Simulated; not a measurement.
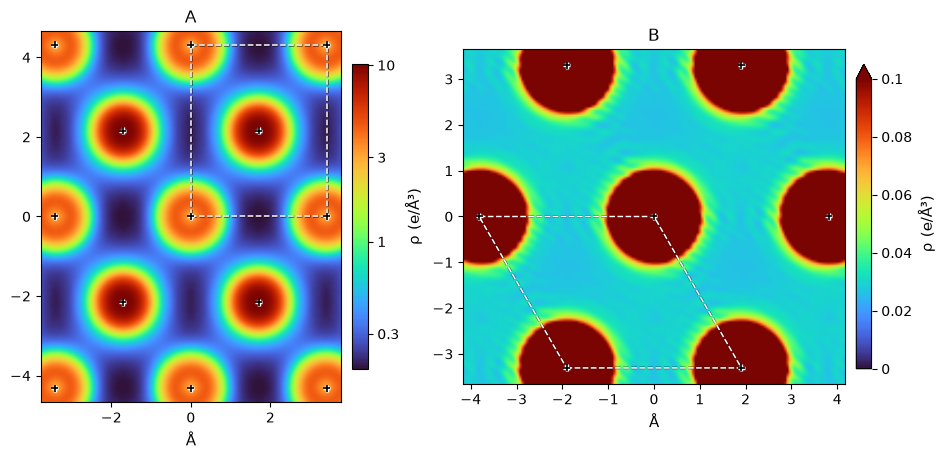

The valence charge density (pseudo) of 2 systems, each on a plane through atoms (crosses mark nuclei in the plane).

Theory: DFT, LDA, PAW with the program's default frozen-core files, scalar-relativistic.

System 1: Na, the (001) plane of the conventional cell. Space group P6₃/mmc.

System 2: TaRu, the (110) plane of the conventional cell. Space group P4/mmm; changed on purpose from its base cell (zz strain of +1 %, PAW files); computed pressure about −13 GPa in this cell; computed without spin polarisation.

```xyz
2
Lattice="3.0530 0.0000 0.0000 0.0000 3.0530 0.0000 0.0000 0.0000 3.4229" Properties=species:S:1:pos:R:3 pbc="T T T"
Ta    1.5265    1.5265    1.7114
Ru    0.0000    0.0000    0.0000
```

**Which map belongs to which system?**

Panel A is system 2, TaRu: the plane holds Ta and Ru. Ta–Ru (2.75 Å): ρ at the midpoint is about 0.36 e/Å³. Panel B is system 1, Na: the plane holds Na. Na–Na (3.82 Å): ρ at the midpoint is about 0.03 e/Å³.

Timing: of two timed runs behind this (inputs of 2 atoms), the shorter took 4.3 s of wall time and the longer 7 s, on one thread of Arm Neoverse V1 or Intel Xeon Platinum 8488C (Sapphire Rapids). The hosts were shared with other jobs. The program was a development build.
